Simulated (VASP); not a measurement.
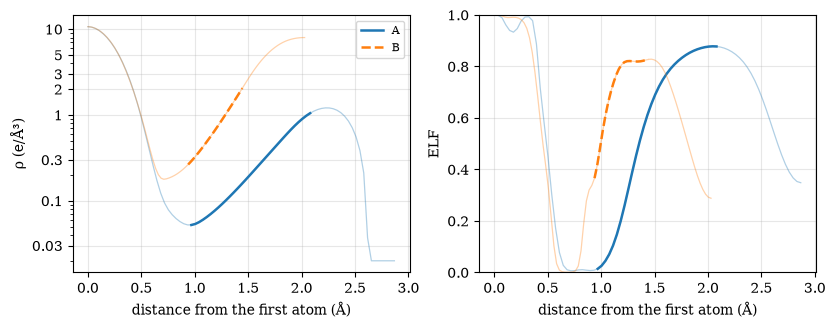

*Li3BrO. Valence pseudo-density and electron localisation function along straight lines between neighbouring atoms. Thin, pale parts lie inside the atomic spheres.*

Space group Pm-3m; computed pressure about −2 GPa in this cell.

The calculation used Kohn-Sham DFT of a periodic cell, PBE, VASP PAW PBE potentials, recommended (VASP).

In a PAW calculation such maps are meaningful between the atoms, not at the nuclei.

```cif
data_structure
_symmetry_space_group_name_H-M 'P 1'
_symmetry_Int_Tables_number 1
_cell_length_a 4.0560
_cell_length_b 4.0560
_cell_length_c 4.0560
_cell_angle_alpha 90.000
_cell_angle_beta 90.000
_cell_angle_gamma 90.000
_cell_volume 66.73
loop_
_atom_site_label
_atom_site_type_symbol
_atom_site_fract_x
_atom_site_fract_y
_atom_site_fract_z
_atom_site_occupancy
Br1 Br 0.50000 0.50000 0.50000 1
O1 O 0.00000 0.00000 0.00000 1
Li1 Li 0.00000 0.00000 0.50000 1
Li2 Li 0.00000 0.50000 0.00000 1
Li3 Li 0.50000 0.00000 0.00000 1
```

> Which curve belongs to which contact (Li–Br and Li–O)? The first atom named is at distance zero.

Curve A: Li–Br (2.87 Å): ρ is about 0.15 e/Å³ halfway; the ELF is about 0.60 at the midpoint; a closed-shell, largely ionic contact. Curve B: Li–O (2.03 Å): the density is about 0.34 e/Å³ at the midpoint; the ELF peaks at about 0.85 in the valence shell of O, 0.6 Å from its nucleus, and falls to about 0 next to Li; an ionic contact with no shared pair.

Run time: the PBE single point behind this (5 atoms in its input) needed 12 s (wall time) on one MPI rank of Intel Xeon 6975P-C (Granite Rapids). Launch command: `mpirun -np 1 vasp_std > vasp.out`. The host was shared, so the time is rough.
